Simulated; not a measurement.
# What a change does: single-point calculation on Zn₂SeS

System: Zn₂SeS (R3m, 4 atoms in the cell).
Method of the first run: DFT PBE, scalar-relativistic, plane waves, PAW, no spin polarisation.

The structure derives from a Materials Project entry. Text and figures count atoms from 1; the logs count them from 0 in places.

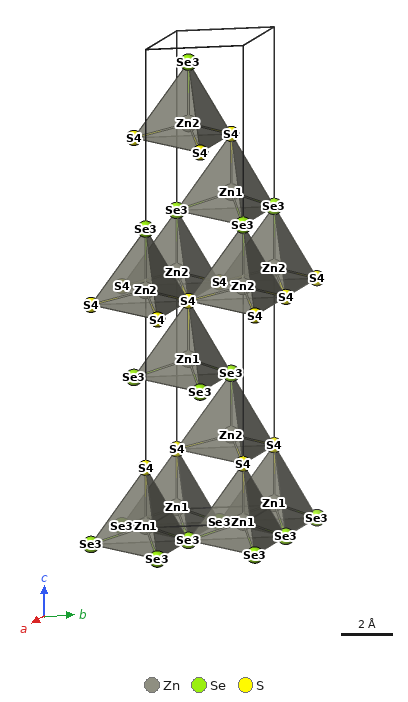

Figure 1. The structure (polyhedral view of the cell 3 times as large as that of the calculation, set on its symmetry axes, seen slightly off an axis; polyhedra are completed across the faces of the cell; atoms are numbered from 1 in the order of the input).

### The input, the first run
```yaml
crystal:
  lattice:
    - [1.9537496344, 1.1279978773, 6.383653157]
    - [-1.9537496344, 1.1279978773, 6.383653157]
    - [0.0, -2.2559957547, 6.383653157]
  atoms:
    - { symbol: Zn, position: [0.00374386, 0.00374386, 0.00374386] }
    - { symbol: Zn, position: [0.49637739, 0.49637739, 0.49637739] }
    - { symbol: Se, position: [0.62452694, 0.62452694, 0.62452694] }
    - { symbol: S, position: [0.12535081, 0.12535081, 0.12535081] }
basis:
  ecutwfc: 500
  fft_grid_basis: typed
kpoints:
  mp_grid: { grid: [9, 9, 9] }
hamiltonian:
  xc: pbe
scf:
  occupations: { method: gaussian, width: 0.05 }
output:
  forces: true
  stress: true
  eigenvalues: true
  bader: true
  write_density: true
  volumetric_format: npy
  elf: true
```

Command:
```bash
dft run input.yaml --threads 1 --pin off --max-ram 2560MiB --backend cpu --events-out ev --progress --plain --runs-dir out
```

Hardware: 1 thread of Arm Neoverse V1, 24 GiB of memory available, shared host.

### Output, shortened to warnings, some set-up lines, iterations and results (the first run)
```
Basis set: ecut = 500 eV, 2135 PW (Γ), exchange–correlation on 100×100×100 points (8 copies of the dense FFT grid, shifted against one another)
Symmetry: 6 space group operations
k-points: 85 of 729 (time reversal used)
Initial density: superposition of atomic densities (neutral atoms: chi_scale 0, normalization atom), corrected by the library's trained network
[...]
SCF iter   1: F=—  HF=-13012.206501 eV  |F-HF|=—  |Δ(HF+E_count)|=         —  Δρ=7.20e-4  dr2=7.07e-4  ethr=1.77e-3  ⟨swp⟩=5.9  Hψ=11092  notcnv=0
SCF iter   2: F=—  HF=-13012.206318 eV  |F-HF|=—  |Δ(HF+E_count)|=   1.84e-4  Δρ=4.72e-4  dr2=3.27e-4  ethr=1.54e-6  ⟨swp⟩=2.0  Hψ=5015  notcnv=0
SCF iter   3: F=—  HF=-13012.206353 eV  |F-HF|=—  |Δ(HF+E_count)|=   3.56e-5  Δρ=3.40e-4  dr2=7.33e-5  ethr=7.11e-7  ⟨swp⟩=2.0  Hψ=4250  notcnv=0
SCF iter   4: F=—  HF=-13012.206256 eV  |F-HF|=—  |Δ(HF+E_count)|=   9.70e-5  Δρ=1.06e-4  dr2=8.35e-6  ethr=1.59e-7  ⟨swp⟩=2.0  Hψ=4250  notcnv=0
SCF iter   5: F=—  HF=-13012.206257 eV  |F-HF|=—  |Δ(HF+E_count)|=   1.27e-6  Δρ=5.34e-5  dr2=2.68e-6  ethr=1.82e-8  ⟨swp⟩=2.0  Hψ=4250  notcnv=0
SCF iter   6: F=—  HF=-13012.206258 eV  |F-HF|=—  |Δ(HF+E_count)|=   3.86e-7  Δρ=2.21e-5  dr2=8.20e-7  ethr=5.83e-9  ⟨swp⟩=2.0  Hψ=4250  notcnv=0
SCF iter   7: F=—  HF=-13012.206258 eV  |F-HF|=—  |Δ(HF+E_count)|=   5.47e-7  Δρ=1.01e-5  dr2=1.36e-7  ethr=1.78e-9  ⟨swp⟩=2.1  Hψ=3219  notcnv=0
SCF iter   8: F=-13012.206258 eV  HF=-13012.206258 eV  |F-HF|=7.39e-10  |Δ(HF+E_count)|=   7.15e-8  Δρ=3.73e-6  dr2=9.81e-9  ethr=2.17e-10  ⟨swp⟩=7.1  Hψ=10852  notcnv=0
SCF 1 converged in 8 iterations: F = -13012.206258 eV  dr2 = 9.81e-9
SCF converged after 8 iterations
Free energy (F): -13012.206258 eV
Harris-Foulkes:  -13012.206258 eV  (|F-HF|=7.39e-10)
Internal energy: -13012.206258 eV  (E = F + TS)
E sigma→0 (E₀):  -13012.206258 eV
Fermi energy:    7.303907 eV
--- Per-component energies (eV) ---
  E_band       = -374.517247
  E_kinetic    = 488.541076
  E_local      = -6651.655704  (includes V_loc(G=0)·N_el)
  E_nonlocal   = 661.780069
  E_hartree    = 2999.088105
  E_xc         = -476.041323
  E_vxc        = -290.025761  (∫ρ·V_xc dr)
  E_paw        = -6168.283636  (= ΣΔE_a)
  E_vpaw       = -581.332901  (= ΣTr[D̂ρ^β])
  E_aug_tail   = -0.000293  (compensation charges beyond the density's cutoff)
  E_ewald      = -3865.634553
  E_smearing   = -0.000000  (= −TS)
  E_closure    = -0.000000  (closes the sum)
  Σ components = -13012.206258   (vs F -13012.206258, Δ=0.00e0)
--- Forces (eV/Å), atoms counted from 1 ---
  atom   1  Zn     0.00000000    -0.00000000     0.02452629
  atom   2  Zn     0.00000000     0.00000000    -0.01659631
  atom   3  Se     0.00000000     0.00000000    -0.03965537
  atom   4  S      0.00000000    -0.00000000     0.03172625
  max |Σ_I F_I| component: 8.51e-7 eV/Å
--- Stress (GPa, compression-positive) ---
        2.246895       0.000000       0.000000
        0.000000       2.246895      -0.000000
        0.000000      -0.000000       2.297554
  P = ⅓ Tr σ = 2.2638 GPa (22.638 kbar)
--- Bader charges: 4 sites ---
  site symbol  charge [e]  shift [e]
     0     Zn      0.7705     0.0019
     1     Zn      0.8614     0.0020
     2     Se     -0.7476     0.0010
     3      S     -0.8842     0.0029
  estimated error of the sums over rays = 4.0e-4 e
```

For the second run the input was changed thus:
```diff
-  xc: pbe
+  xc: r2scan
-  elf: true
```

What does this change do to the results?

The total energies belong to different methods, so their difference says nothing on which is more stable or more accurate. The gap on the mesh goes from 1.49 to 2.04 eV. The pressure goes from 2.26 to 0.05 GPa. The largest force goes from 0.040 to 0.017 eV/Å. The functional changes from PBE to r2SCAN. The SCF takes 9 iterations against 8.

### Output, shortened to warnings, some set-up lines, iterations and results (the second run)
```
Basis set: ecut = 500 eV, 2135 PW (Γ), exchange–correlation on 200×200×200 points (64 copies of the dense FFT grid, shifted against one another)
Symmetry: 6 space group operations
k-points: 85 of 729 (time reversal used)
Initial density: superposition of atomic densities (neutral atoms: chi_scale 0, normalization atom), corrected by the library's trained network
[...]
SCF iter   1: F=—  HF=-13038.904761 eV  |F-HF|=—  |Δ(HF+E_count)|=         —  Δρ=1.48e-2  dr2=9.04e-2  dr2_τ=1.22e-2  ethr=1.77e-3  ⟨swp⟩=6.0  Hψ=11209  notcnv=0
SCF iter   2: F=—  HF=-13038.901554 eV  |F-HF|=—  |Δ(HF+E_count)|=   3.21e-3  Δρ=2.15e-3  dr2=3.36e-3  dr2_τ=4.63e-4  ethr=1.97e-4  ⟨swp⟩=2.1  Hψ=4765  notcnv=0  defer=85
SCF iter   3: F=—  HF=-13038.898779 eV  |F-HF|=—  |Δ(HF+E_count)|=   2.78e-3  Δρ=3.13e-3  dr2=4.13e-3  dr2_τ=2.52e-5  ethr=7.31e-6  ⟨swp⟩=2.0  Hψ=3988  notcnv=0
SCF iter   4: F=—  HF=-13038.898418 eV  |F-HF|=—  |Δ(HF+E_count)|=   3.62e-4  Δρ=8.71e-4  dr2=4.23e-4  dr2_τ=6.87e-6  ethr=7.31e-6  ⟨swp⟩=2.0  Hψ=4250  notcnv=0
SCF iter   5: F=—  HF=-13038.898373 eV  |F-HF|=—  |Δ(HF+E_count)|=   4.49e-5  Δρ=1.84e-4  dr2=2.82e-5  dr2_τ=7.82e-7  ethr=9.20e-7  ⟨swp⟩=2.0  Hψ=4250  notcnv=0
SCF iter   6: F=—  HF=-13038.898345 eV  |F-HF|=—  |Δ(HF+E_count)|=   2.77e-5  Δρ=9.85e-5  dr2=7.70e-6  dr2_τ=1.56e-7  ethr=6.13e-8  ⟨swp⟩=2.0  Hψ=3615  notcnv=0
SCF iter   7: F=—  HF=-13038.898344 eV  |F-HF|=—  |Δ(HF+E_count)|=   5.28e-7  Δρ=4.44e-5  dr2=1.57e-6  dr2_τ=2.58e-8  ethr=1.67e-8  ⟨swp⟩=2.0  Hψ=3655  notcnv=0
SCF iter   8: F=—  HF=-13038.898344 eV  |F-HF|=—  |Δ(HF+E_count)|=   2.29e-7  Δρ=1.33e-5  dr2=1.64e-7  dr2_τ=3.31e-9  ethr=3.42e-9  ⟨swp⟩=2.0  Hψ=3666  notcnv=0
SCF iter   9: F=-13038.898344 eV  HF=-13038.898344 eV  |F-HF|=7.35e-9  |Δ(HF+E_count)|=   1.79e-7  Δρ=5.84e-6  dr2=2.36e-8  dr2_τ=2.12e-10  ethr=2.17e-10  ⟨swp⟩=5.0  Hψ=8897  …
SCF 1 converged in 9 iterations: F = -13038.898344 eV  dr2 = 2.36e-8
SCF converged after 9 iterations
Free energy (F): -13038.898344 eV
Harris-Foulkes:  -13038.898344 eV  (|F-HF|=7.35e-9)
Internal energy: -13038.898344 eV  (E = F + TS)
E sigma→0 (E₀):  -13038.898344 eV
Fermi energy:    7.287574 eV
--- Per-component energies (eV) ---
  E_band       = -400.168911
  E_kinetic    = 487.074164
  E_local      = -6663.824215  (includes V_loc(G=0)·N_el)
  E_nonlocal   = 669.450628
  E_hartree    = 3009.588500
  E_xc         = -438.024286
  E_vxc        = -307.517156  (∫ρ·V_xc dr)
  E_paw        = -6235.288515  (= ΣΔE_a)
  E_vpaw       = -619.940897  (= ΣTr[D̂ρ^β])
  E_aug_tail   = -0.000294  (compensation charges beyond the density's cutoff)
  E_vtau       = 15.407478  (kinetic-family band-sum trace: ∫τ·v_τ [+ j·A + Jᵃ·Aᵃ] dr)
  E_ewald      = -3865.634553
  E_core_change = -2.239774  (= ΣΔE_core)
  E_smearing   = -0.000000  (= −TS)
  E_closure    = 0.000000  (closes the sum)
  Σ components = -13038.898344   (vs F -13038.898344, Δ=0.00e0)
--- Forces (eV/Å), atoms counted from 1 ---
  atom   1  Zn     0.00000000    -0.00000000     0.00173974
  atom   2  Zn     0.00000000    -0.00000000     0.00228026
  atom   3  Se     0.00000000     0.00000000    -0.01726161
  atom   4  S      0.00000000    -0.00000000     0.01323634
  max |Σ_I F_I| component: 5.26e-6 eV/Å
--- Stress (GPa, compression-positive) ---
        0.039030       0.000000       0.000000
        0.000000       0.039030      -0.000000
        0.000000      -0.000000       0.073440
  P = ⅓ Tr σ = 0.0505 GPa (0.505 kbar)
--- Bader charges: 4 sites ---
  site symbol  charge [e]  shift [e]
     0     Zn      0.8555     0.0026
     1     Zn      0.9419     0.0026
     2     Se     -0.8360     0.0017
     3      S     -0.9614     0.0035
  estimated error of the sums over rays = 4.6e-4 e
```

### The two runs side by side

| quantity | the first run | the second run |
| --- | --- | --- |
| outcome | converged | converged |
| free energy per atom (eV) | −3253.0516 | −3259.7246 |
| gap on the mesh (eV) | 1.49 | 2.04 |
| pressure (GPa) | 2.26 | 0.05 |
| largest force (eV/Å) | 0.040 | 0.017 |
| SCF iterations | 8 | 9 |
| irreducible k-points | 85 | 85 |
| plane waves at Γ | 2135 | 2135 |
| wall time (shared host) | 78 s | 100 s |
